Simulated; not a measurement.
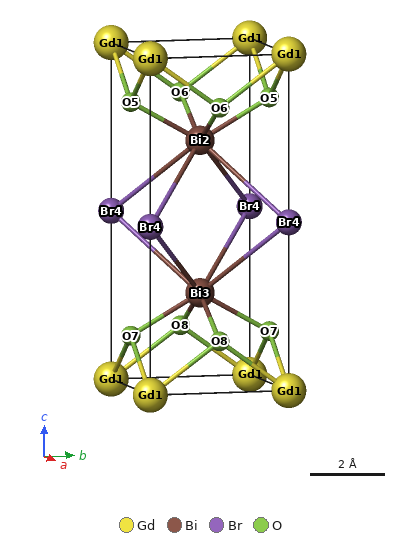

**Figure 1.** The structure (ball-and-stick view of the cell of the calculation, seen slightly off an axis; atoms are numbered from 1 in the order of the input).

**Two runs on GdBi₂BrO₄**

System: GdBi₂BrO₄ (8 atoms in the cell).
Method of run 1: DFT, PBEsol, plane waves, PAW, Ueff = 1 eV on Gd f, spin-polarised.

The structure derives from an entry of the Crystallography Open Database. Text and figures count atoms from 1; the logs count them from 0 in places.

### Input file, run 1
```yaml
crystal:
  lattice:
    - [3.895799934, 0.0, 0.0]
    - [0.0, 3.895799934, 0.0]
    - [0.0, 0.0, 9.1719998446]
  atoms:
    - { symbol: Gd, position: [0.0, 0.0, 0.0], spin: 7.0 }
    - { symbol: Bi, position: [0.5, 0.5, 0.7265] }
    - { symbol: Bi, position: [0.5, 0.5, 0.2735] }
    - { symbol: Br, position: [0.0, 0.0, 0.5] }
    - { symbol: O, position: [0.5, 0.0, 0.847] }
    - { symbol: O, position: [0.0, 0.5, 0.847] }
    - { symbol: O, position: [0.5, 0.0, 0.153] }
    - { symbol: O, position: [0.0, 0.5, 0.153] }
basis:
  ecutwfc: 420
  ecutrho_ratio: 4
kpoints:
  mp_grid: { grid: [6, 6, 4] }
hamiltonian:
  xc: pbesol
  hubbard: { sites: [{ species: Gd, l: f, u_eff: 1.0 }], double_counting: amf }
scf:
  occupations: { method: gaussian, width: 0.05 }
output:
  forces: true
  stress: true
magnetization:
  spin_polarized: true
```

Command:
```bash
dft run input.yaml --threads 8 --pin off --max-ram 15360MiB --backend cpu --events-out ev --progress --plain --runs-dir out
```

Hardware: 8 threads of Intel Xeon @ 2.70GHz, 189 GiB of memory available, shared host.

### Output, shortened to warnings, some set-up lines, iterations and results (run 1)
```
Basis set: ecut = 420 eV, 2719 PW (Γ), exchange–correlation on 54×54×128 points (8 copies of the dense FFT grid, shifted against one another)
Symmetry: 16 space group operations
k-points: 30 of 144
Initial density: superposition of atomic densities (chi_scale 0.1, normalization cell, long waves kept (reshape's long-wave potential 0.19 eV rms))
[...]
SCF iter   1: F=—  HF=-38709.144681 eV  |F-HF|=—  |Δ(HF+E_count)|=         —  Δρ=4.00e-1 (↑1.41e-1 ↓4.00e-1)  dr2=6.58e2  dr2_m=2.52e1  M=1.119 μB ∫|m|=1.122 μB  β_m=0.30  …
SCF iter   2: F=—  HF=-38812.433726 eV  |F-HF|=—  |Δ(HF+E_count)|=    1.03e2  Δρ=4.30e-1 (↑4.30e-1 ↓2.48e-1)  dr2=7.65e2  dr2_m=1.26e1  M=0.310 μB ∫|m|=0.430 μB  β_m=0.30  …
SCF iter   3: F=—  HF=-38701.510321 eV  |F-HF|=—  |Δ(HF+E_count)|=    1.11e2  Δρ=2.24e-1 (↑9.02e-2 ↓2.24e-1)  dr2=1.42e2  dr2_m=6.40e0  M=4.027 μB ∫|m|=4.180 μB  β_m=1.00  …
SCF iter   4: F=—  HF=-38810.543287 eV  |F-HF|=—  |Δ(HF+E_count)|=    1.09e2  Δρ=4.60e-1 (↑2.08e-1 ↓4.60e-1)  dr2=7.70e2  dr2_m=2.18e1  M=0.113 μB ∫|m|=0.287 μB  β_m=0.30  …
SCF iter   5: F=—  HF=-38695.104334 eV  |F-HF|=—  |Δ(HF+E_count)|=    1.15e2  Δρ=1.95e-1 (↑1.53e-1 ↓1.95e-1)  dr2=5.42e0  dr2_m=3.79e1  M=6.944 μB ∫|m|=6.945 μB  β_m=1.00  …
[... 13 lines ...]
SCF iter  19: F=—  HF=-38697.767970 eV  |F-HF|=—  |Δ(HF+E_count)|=   4.59e-6  Δρ=1.91e-5 (↑1.90e-5 ↓1.91e-5)  dr2=8.26e-6  dr2_m=1.51e-8  M=7.000 μB ∫|m|=7.001 μB  β_m=0.98  …
SCF iter  20: F=—  HF=-38697.767970 eV  |F-HF|=—  |Δ(HF+E_count)|=   1.74e-7  Δρ=8.55e-6 (↑7.89e-6 ↓8.55e-6)  dr2=1.77e-6  dr2_m=2.86e-9  M=7.000 μB ∫|m|=7.001 μB  β_m=0.99  …
SCF iter  21: F=—  HF=-38697.767970 eV  |F-HF|=—  |Δ(HF+E_count)|=   1.72e-7  Δρ=4.57e-6 (↑4.57e-6 ↓4.30e-6)  dr2=4.03e-7  dr2_m=6.03e-10  M=7.000 μB ∫|m|=7.001 μB  β_m=0.99  …
SCF iter  22: F=-38697.767970 eV  HF=-38697.767970 eV  |F-HF|=5.04e-8  |Δ(HF+E_count)|=   3.40e-8  Δρ=2.46e-6 (↑2.46e-6 ↓2.43e-6)  dr2=7.40e-8  dr2_m=1.83e-10  M=7.000 μB …
SCF 1 converged in 22 iterations: F = -38697.767970 eV  dr2 = 7.40e-8
SCF converged after 22 iterations
Magnetization: 7.0000 μB (43.0000 up, 36.0000 down)
Absolute magnetization: 7.0012 μB (∫|ρ↑−ρ↓|, with the PAW one-centre terms)
Spin contamination: 0.0066 ħ² per cell (⟨S²⟩ above its minimum at these occupations)
Per-site moments (μB) at R_I (Å): [(6.824093529234815, 0.9903101866889765), (0.000934365557871025, 0.9238378172036803), (0.0009343655578708402, 0.9238378172036803), (0.001171839324005625, 1.4232421785581957), (0.0053571689286577556, 0.9238378172036803), (0.0053571689286581155, 0.9238378172036803), …
Free energy (F): -38697.767970 eV
Harris-Foulkes:  -38697.767970 eV  (|F-HF|=5.04e-8)
Internal energy: -38697.767970 eV  (E = F + TS)
E sigma→0 (E₀):  -38697.767970 eV
Fermi energy:    9.963578 eV
--- Per-component energies (eV) ---
  E_band       = -180.854504
  E_kinetic    = 1839.849166
  E_local      = -8262.348897  (includes V_loc(G=0)·N_el)
  E_nonlocal   = 1689.140095
  E_hartree    = 3206.202392
  E_xc         = -1087.677489
  E_vxc        = -1021.678644  (∫ρ·V_xc dr)
  E_hubbard    = -0.000446  (on-site DFT+U / exact-exchange correction)
  E_vhub       = -0.000893  (the Hubbard potential's part of the band-sum identity)
  E_paw        = -30179.979331  (= ΣΔE_a)
  E_vpaw       = -838.213822  (= ΣTr[D̂ρ^β])
  E_aug_tail   = 0.008795  (compensation charges beyond the density's cutoff)
  E_ewald      = -5904.036351
  E_core_change = 1.074097  (= ΣΔE_core)
  E_smearing   = -0.000000  (= −TS)
  E_closure    = -0.000000  (closes the sum)
  Σ components = -38697.767970   (vs F -38697.767970, Δ=0.00e0)
DFT+U double counting: amf (around mean field; hamiltonian.hubbard.double_counting)
--- Forces (eV/Å), atoms counted from 1 ---
  atom   1  Gd     0.00000000     0.00000000     0.00000000
  atom   2  Bi     0.00000000     0.00000000     0.11574796
  atom   3  Bi     0.00000000     0.00000000    -0.11574796
  atom   4  Br    -0.00000000     0.00000000     0.00000000
  atom   5  O      0.00000000     0.00000000    -0.00758147
  atom   6  O      0.00000000     0.00000000    -0.00758147
  atom   7  O      0.00000000     0.00000000     0.00758147
  atom   8  O      0.00000000     0.00000000     0.00758147
  max |Σ_I F_I| component: 6.41e-30 eV/Å
--- Stress (GPa, compression-positive) ---
       -1.010220       0.000000       0.000000
        0.000000      -1.010220       0.000000
        0.000000       0.000000      -0.988090
  P = ⅓ Tr σ = -1.0028 GPa (-10.028 kbar)
Occupation matrices written to [file]
```

For run 2 the input was changed thus:
```diff
-  hubbard: { sites: [{ species: Gd, l: f, u_eff: 1.0 }], double_counting: amf }
+  hubbard: { sites: [{ species: Gd, l: f, u_eff: 4.0 }] }
+accuracy: medium
```

Predict how the results change.

The total energies belong to different models, so their difference says nothing on which is more stable or more accurate. The pressure goes from −1.00 to −0.77 GPa. The SCF takes 11 iterations against 22. On the same kind of shared host run 2 took about 0.57 times as long.

### Output, shortened to warnings, some set-up lines, iterations and results (run 2)
```
Basis set: ecut = 420 eV, 2719 PW (Γ), exchange–correlation on 54×54×128 points (8 copies of the dense FFT grid, shifted against one another)
Symmetry: 16 space group operations
k-points: 30 of 144
Initial density: superposition of atomic densities (chi_scale 0.1, normalization cell, long waves kept (reshape's long-wave potential 0.19 eV rms))
[...]
SCF iter   1: F=—  HF=-38699.843364 eV  |F-HF|=—  |Δ(HF+E_count)|=         —  Δρ=3.57e-2 (↑3.57e-2 ↓2.68e-2)  dr2=9.93e0  dr2_m=2.35e-1  M=7.000 μB ∫|m|=7.000 μB  β_m=0.30  …
SCF iter   2: F=—  HF=-38698.138743 eV  |F-HF|=—  |Δ(HF+E_count)|=    1.70e0  Δρ=2.21e-2 (↑2.21e-2 ↓2.02e-2)  dr2=3.44e0  dr2_m=1.62e-1  M=7.000 μB ∫|m|=7.000 μB  β_m=0.49  …
SCF iter   3: F=—  HF=-38697.458511 eV  |F-HF|=—  |Δ(HF+E_count)|=   6.80e-1  Δρ=9.86e-3 (↑9.86e-3 ↓9.84e-3)  dr2=3.33e-1  dr2_m=4.40e-2  M=7.000 μB ∫|m|=7.004 μB  β_m=0.53  …
SCF iter   4: F=—  HF=-38697.541180 eV  |F-HF|=—  |Δ(HF+E_count)|=   8.27e-2  Δρ=4.29e-3 (↑2.14e-3 ↓4.29e-3)  dr2=4.78e-2  dr2_m=4.82e-3  M=7.000 μB ∫|m|=7.025 μB  β_m=0.71  …
SCF iter   5: F=—  HF=-38697.598534 eV  |F-HF|=—  |Δ(HF+E_count)|=   5.74e-2  Δρ=2.61e-3 (↑2.61e-3 ↓2.23e-3)  dr2=3.93e-2  dr2_m=1.03e-4  M=7.000 μB ∫|m|=7.049 μB  β_m=0.63  …
SCF iter   6: F=—  HF=-38697.592874 eV  |F-HF|=—  |Δ(HF+E_count)|=   5.66e-3  Δρ=8.01e-4 (↑4.42e-4 ↓8.01e-4)  dr2=2.58e-3  dr2_m=6.81e-5  M=7.000 μB ∫|m|=7.053 μB  β_m=0.73  …
SCF iter   7: F=—  HF=-38697.593085 eV  |F-HF|=—  |Δ(HF+E_count)|=   2.11e-4  Δρ=1.88e-4 (↑1.88e-4 ↓1.60e-4)  dr2=1.35e-4  dr2_m=1.99e-6  M=7.000 μB ∫|m|=7.058 μB  β_m=0.87  …
SCF iter   8: F=—  HF=-38697.593293 eV  |F-HF|=—  |Δ(HF+E_count)|=   2.08e-4  Δρ=7.16e-5 (↑4.14e-5 ↓7.16e-5)  dr2=2.32e-5  dr2_m=6.24e-7  M=7.000 μB ∫|m|=7.058 μB  β_m=0.93  …
SCF iter   9: F=—  HF=-38697.593306 eV  |F-HF|=—  |Δ(HF+E_count)|=   1.33e-5  Δρ=3.14e-5 (↑2.62e-5 ↓3.14e-5)  dr2=4.01e-6  dr2_m=2.86e-7  M=7.000 μB ∫|m|=7.058 μB  β_m=0.97  …
SCF iter  10: F=—  HF=-38697.593307 eV  |F-HF|=—  |Δ(HF+E_count)|=   6.66e-7  Δρ=7.72e-6 (↑7.72e-6 ↓5.31e-6)  dr2=1.80e-7  dr2_m=2.25e-8  M=7.000 μB ∫|m|=7.058 μB  β_m=0.95  …
SCF iter  11: F=-38697.593307 eV  HF=-38697.593307 eV  |F-HF|=3.24e-8  |Δ(HF+E_count)|=   1.74e-7  Δρ=2.61e-6 (↑2.61e-6 ↓1.57e-6)  dr2=1.30e-8  dr2_m=2.75e-9  M=7.000 μB …
SCF 1 converged in 11 iterations: F = -38697.593307 eV  dr2 = 1.30e-8
SCF converged after 11 iterations
Magnetization: 7.0000 μB (43.0000 up, 36.0000 down)
Absolute magnetization: 7.0587 μB (∫|ρ↑−ρ↓|, with the PAW one-centre terms)
Spin contamination: 0.0069 ħ² per cell (⟨S²⟩ above its minimum at these occupations)
Per-site moments (μB) at R_I (Å): [(6.8710190827549855, 0.9903101866889765), (0.0004496176081122322, 0.9238378172036803), (0.00044961760811184677, 0.9238378172036803), (3.4422915244592696e-5, 1.4232421785581957), (-0.006050899649892799, 0.9238378172036803), (-0.006050899649892565, …
Free energy (F): -38697.593307 eV
Harris-Foulkes:  -38697.593307 eV  (|F-HF|=3.24e-8)
Internal energy: -38697.593307 eV  (E = F + TS)
E sigma→0 (E₀):  -38697.593307 eV
Fermi energy:    9.872434 eV
--- Per-component energies (eV) ---
  E_band       = -197.507112
  E_kinetic    = 1840.868244
  E_local      = -8258.651314  (includes V_loc(G=0)·N_el)
  E_nonlocal   = 1686.982191
  E_hartree    = 3203.117740
  E_xc         = -1088.214059
  E_vxc        = -1022.353230  (∫ρ·V_xc dr)
  E_hubbard    = 0.131063  (on-site DFT+U / exact-exchange correction)
  E_vhub       = -13.858033  (the Hubbard potential's part of the band-sum identity)
  E_paw        = -30178.873718  (= ΣΔE_a)
  E_vpaw       = -836.736728  (= ΣTr[D̂ρ^β])
  E_aug_tail   = 0.008801  (compensation charges beyond the density's cutoff)
  E_ewald      = -5904.036351
  E_core_change = 1.074097  (= ΣΔE_core)
  E_smearing   = -0.000000  (= −TS)
  E_closure    = 0.000000  (closes the sum)
  Σ components = -38697.593307   (vs F -38697.593307, Δ=0.00e0)
--- Forces (eV/Å), atoms counted from 1 ---
  atom   1  Gd     0.00000000     0.00000000     0.00000000
  atom   2  Bi     0.00000000     0.00000000     0.10552272
  atom   3  Bi     0.00000000     0.00000000    -0.10552272
  atom   4  Br    -0.00000000     0.00000000     0.00000000
  atom   5  O      0.00000000     0.00000000    -0.03197540
  atom   6  O      0.00000000     0.00000000    -0.03197540
  atom   7  O      0.00000000     0.00000000     0.03197540
  atom   8  O      0.00000000     0.00000000     0.03197540
  max |Σ_I F_I| component: 1.39e-17 eV/Å
--- Stress (GPa, compression-positive) ---
       -0.771802       0.000000       0.000000
        0.000000      -0.771802       0.000000
        0.000000       0.000000      -0.781147
  P = ⅓ Tr σ = -0.7749 GPa (-7.749 kbar)
Occupation matrices written to [file]
```

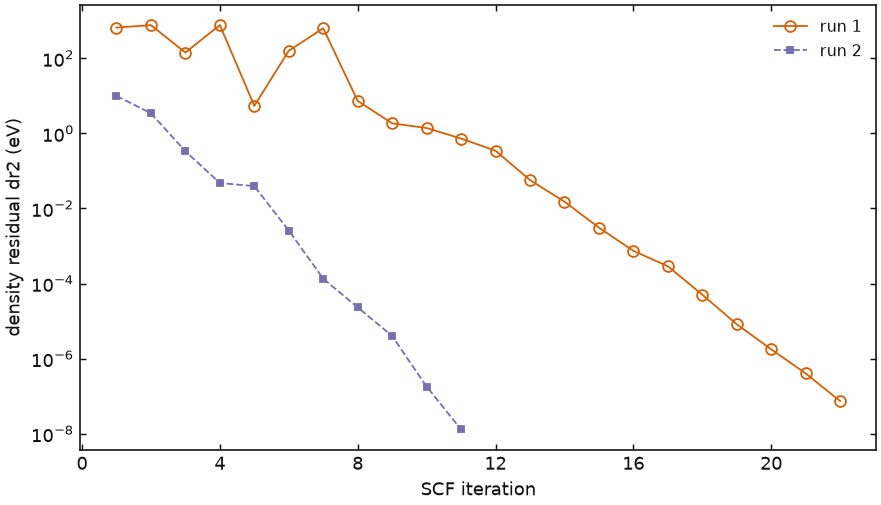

**Figure 2.** Convergence of the two runs: density residual dr2 against the SCF iteration. Run 1 takes 22 iterations in all, and run 2 takes 11.

### The two runs side by side

```csv
quantity,run 1,run 2
outcome,converged,converged
free energy per atom (eV),−4837.2210,−4837.1992
net moment of the cell (μB),7.00,7.00
absolute moment of the cell (μB),7.00,7.06
pressure (GPa),−1.00,−0.77
largest force (eV/Å),0.116,0.106
SCF iterations,22,11
irreducible k-points,30,30
plane waves at Γ,2719,2719
wall time (shared host),17 s,9.8 s
```

For both runs: DFT+U on an f shell has many self-consistent states, and spin–orbit coupling is left out here.
